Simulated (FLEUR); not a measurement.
System: bcc Au, space group Im-3m (No. 229), 1 atom in the primitive cell.

```cif
data_structure
_symmetry_space_group_name_H-M 'Im-3m'
_symmetry_Int_Tables_number 229
_cell_length_a 3.3145
_cell_length_b 3.3145
_cell_length_c 3.3145
_cell_angle_alpha 90.000
_cell_angle_beta 90.000
_cell_angle_gamma 90.000
_cell_volume 36.41
loop_
_atom_site_label
_atom_site_type_symbol
_atom_site_symmetry_multiplicity
_atom_site_Wyckoff_symbol
_atom_site_fract_x
_atom_site_fract_y
_atom_site_fract_z
_atom_site_occupancy
Au1 Au 2 a 0.00000 0.00000 0.00000 1
```

Computed with FLEUR MaX-R8.1 (later development tree): SCAN, all-electron, no spin polarisation, no spin-orbit coupling, 11×11×11 k mesh, Fermi-Dirac smearing of 0.05 eV.

What does the calculation give for the electronic structure? The path is Γ–H–N–Γ–P–H|P–N.

A metal: 1 band crosses the Fermi level along this path. Bands cross the Fermi level on Γ–H, H–N, Γ–P and P–N, and not on N–Γ and P–H. At N the nearest levels lie 0.15 eV below and 3.38 eV above the Fermi level.

The meta-GGA is that of a development version, with a GGA for the radial functions and cores and without core tails. Spin-orbit coupling is left out, which matters for Au. The k mesh is thin for a metal, so its Fermi level is uncertain. This isn't the form of Au at room conditions, which is fcc. Bands are joined in order of energy, so crossings between the computed points show as kinks or gaps.

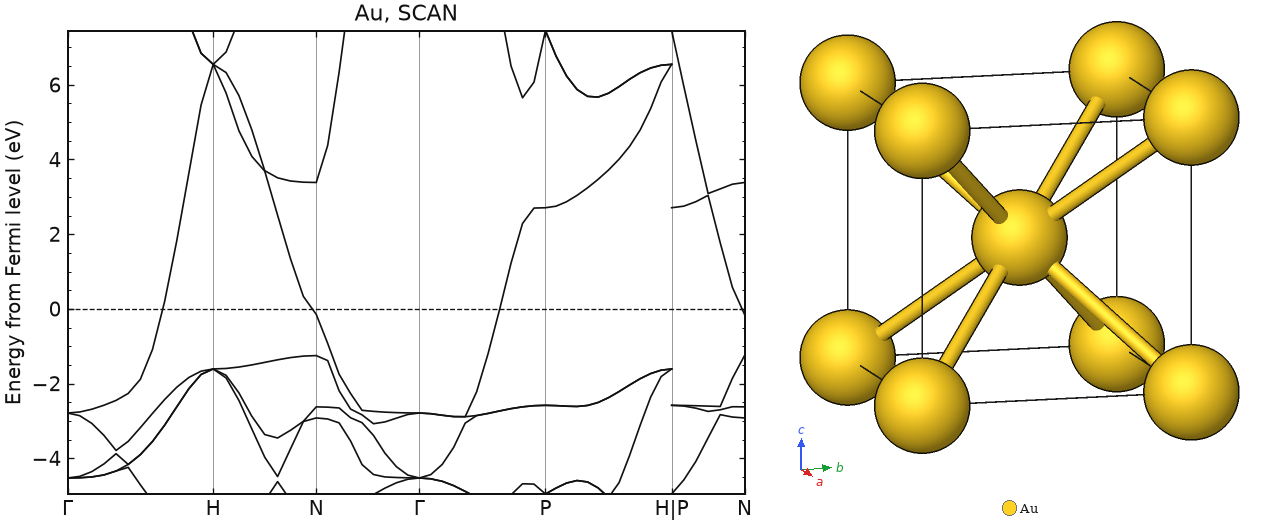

Band structure, beside the structure. Energies are counted from the Fermi level.

Timing: a run of the SCAN band structure behind this took 17 s on one thread of Arm Neoverse V2. Launch command: `inpgen -f crystal.txt -profile fastHighL; fleur_MPI; fleur_MPI (bands)`. The host was shared, so the time is rough.
